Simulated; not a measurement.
System: HgTe, space group P3_121 (No. 152).

The given structure:
```
CELL_PARAMETERS angstrom
4.65544 0.00000 0.00000
-2.32772 4.03173 0.00000
0.00000 0.00000 10.42319
ATOMIC_POSITIONS crystal
Hg 0.68386 0.00000 0.33333
Hg 0.00000 0.68386 0.66667
Hg 0.31614 0.31614 0.00000
Te 0.51443 0.00000 0.83333
Te 0.00000 0.51443 0.16667
Te 0.48557 0.48557 0.50000
```

How it was computed, with an electronic-structure code: all-electron LAPW DFT, no spin polarisation; energies at scaled volumes of the given cell, shape and fractions fixed, counted from the fit's minimum, third-order Birch-Murnaghan fit. Level: PBEsol.

```json
{"setting": "k mesh", "value": "7×7×3"}
{"setting": "occupations", "value": "Fermi–Dirac"}
{"setting": "smearing width", "value": "0.05 eV"}
{"setting": "potentials", "value": "all electron LAPW, scalar relativistic"}
{"setting": "program settings", "value": "basis error eV/atom 0.001"}
```

What does the calculation give for the energy against volume? The volume takes the values 30.65, 31.30, 31.95, 32.61, 33.26, 33.91, 34.56 Å³/atom.

A third-order Birch–Murnaghan fit gives V0 = 31.32 Å³/atom, B0 = 47 GPa and B′ = 5.3. The energy is 2.17 meV/atom at volume 30.65 Å³/atom and 40.13 meV/atom at 34.56 Å³/atom; the lowest computed point is at volume 31.30 Å³/atom (0.00 meV/atom), and no other minimum shows.

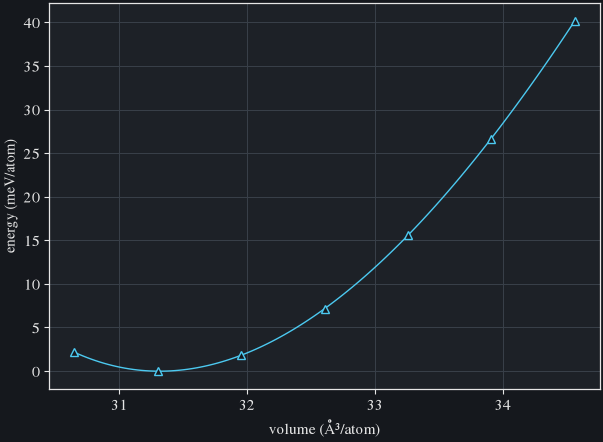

Note: spin-orbit coupling left out, heavy elements; the atomic fractions, and in a volume scan the shape, are frozen while scaling, which makes layered, chain and framework solids too stiff.

Timing: the PBEsol equation of state behind this (6 atoms in its input) took 3.7 min of wall time on 4 threads of Intel Xeon 6975P-C (Granite Rapids). The host was shared with other jobs. The program was a development build.
